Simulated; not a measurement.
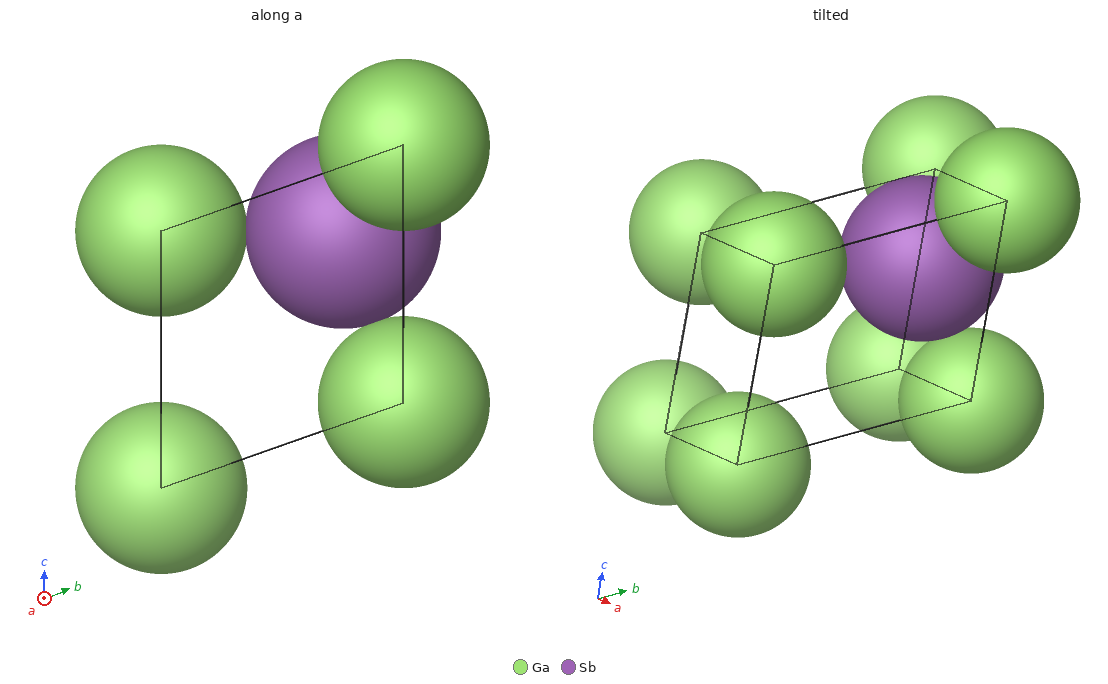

Figure: space-filling view along the a axis and slightly off an axis. The parallelepiped is the simulation cell.

Here is the input:
```yaml
crystal:
  lattice:
    - [0.0, 2.9779365, 2.9779365]
    - [2.9779365, 0.0, 2.9779365]
    - [2.9779365, 2.9779365, 0.0]
  atoms:
    - { symbol: Ga, position: [0.0, 0.0, 0.0] }
    - { symbol: Sb, position: [0.75, 0.75, 0.75] }
basis:
  ecutwfc: 420
kpoints:
  mp_grid: { grid: [12, 12, 12] }
hamiltonian:
  xc: pbe
scf:
  occupations: { method: gaussian, width: 0.1 }
output:
  forces: true
  stress: true
  eigenvalues: true
  populations: true
```

Method: DFT PBE, scalar-relativistic, plane waves, PAW; wavefunction cutoff 420 eV, k-points on a 12×12×12 grid, Gaussian smearing of 0.1 eV, no spin polarisation.

Is the electronic structure metallic or gapped?

Answer. A semiconductor at this level, with a gap of 0.58 eV on the k-mesh (the true edges may lie between mesh points, so the gap can be somewhat smaller).

Which way would the volume go on relaxing?

Answer. The computed pressure is 7.7 GPa (compressed: it would expand).

Starting structure: a structure as deposited in the Crystallography Open Database. The cell was then strained or its atoms displaced on purpose. A calculation with the program used it as input.

At this level of theory the cell isn't at rest (compressed, at 8 GPa), so its distances can differ from those at equilibrium, the more so the softer the solid.

Run time: the PBE single point behind this (2 atoms in its input) took 7.4 s (wall time) on one thread (processor not recorded). The program was a development build.
